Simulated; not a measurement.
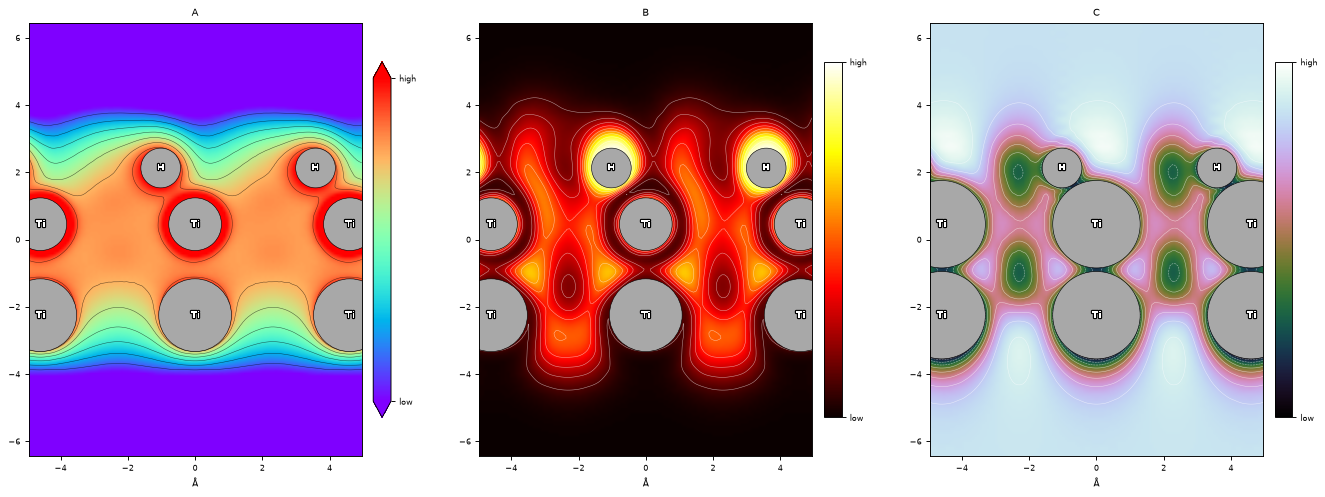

Ti₆H (slab): 3 fields on the (11̄0) plane of the calculation cell, a cut from vacuum to vacuum, with unlabelled colour scales. Grey discs cover the atomic cores.

Relaxed with some atoms or directions held in place (force components of up to 0.8 eV/Å remain); computed without spin polarisation; PAW files of the earlier set (soft_1).

The calculation used DFT PBE, scalar-relativistic, plane waves, PAW.

> Which field does each panel show? The fields are: electron localisation function, electrostatic potential energy of an electron and valence pseudo-density.

Panel A: valence pseudo-density. Panel B: electron localisation function. Panel C: electrostatic potential energy of an electron (low next to the atoms, rising into the space between them).

Time and hardware: the PBE relaxation behind this (7 atoms in its input) took 2.6 min (wall time) on one thread of Arm Neoverse V2, with a peak memory of 0.59 GiB. The host was shared, so the time is rough. The program was a development build.
